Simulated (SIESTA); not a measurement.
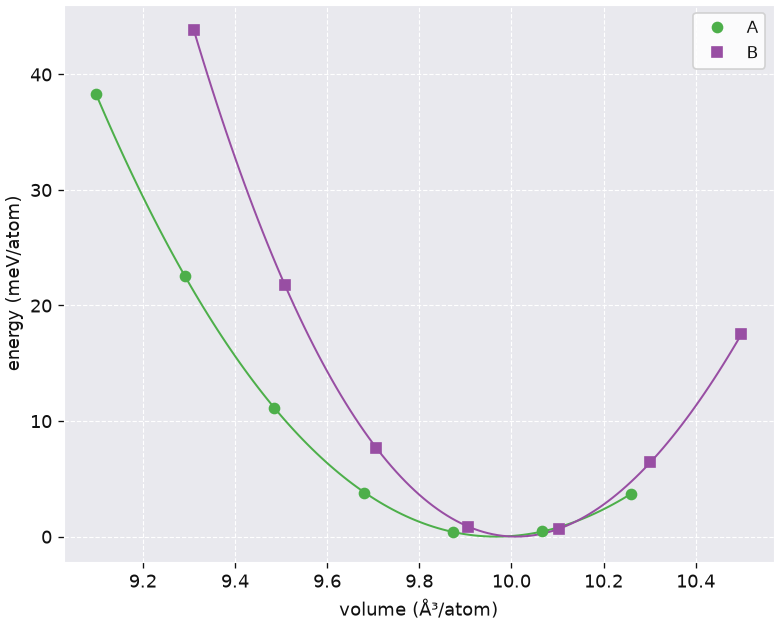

The figure compares two calculations of the energy against volume, each curve from its own zero. The first is for HfB₂, space group P6/mmm (No. 191).

The cell holds 3 atoms.

How it was computed, with SIESTA 5.4.2: DFT in numerical atomic orbitals with pseudopotentials, no spin polarisation; energies at scaled volumes of the given cell, shape and fractions fixed, counted from the fit's minimum, third-order Birch-Murnaghan fit. Level: PBE.

```csv
setting,value
k mesh,10×10×8
occupations,Fermi–Dirac
smearing width,0.05 eV
potentials,"PseudoDojo 0.4 standard, converted to PSML"
program settings,"basis DZP, mesh cutoff 800 Ry"
```

In the second, Hf is replaced by Mg on all its sites, which gives MgB₂ in the same structure.

Q: Which of A and B is the second calculation, and what did the change do?

A: A. The equilibrium volume hardly changes (10.01 and 9.97 Å³/atom) and the bulk modulus falls from 254 to 144 GPa (−43 %).

For HfB₂, limits of the calculation: short basis over semicore shells; the atomic fractions, and in a volume scan the shape, are frozen while scaling, which makes layered, chain and framework solids too stiff.

For MgB₂, limits of the calculation: mulliken charges of long orbitals; the atomic fractions, and in a volume scan the shape, are frozen while scaling, which makes layered, chain and framework solids too stiff.

V0 and the bulk modulus come from third-order Birch–Murnaghan fits.

Timing: of two timed runs behind this (PBE equation of state; inputs of 3 atoms), the shorter needed 12 min of wall time and the longer 21 min, on one thread of Arm Neoverse V2 or Intel Xeon Gold 6455B (Sapphire Rapids). The hosts were shared with other jobs, which can slow a run.
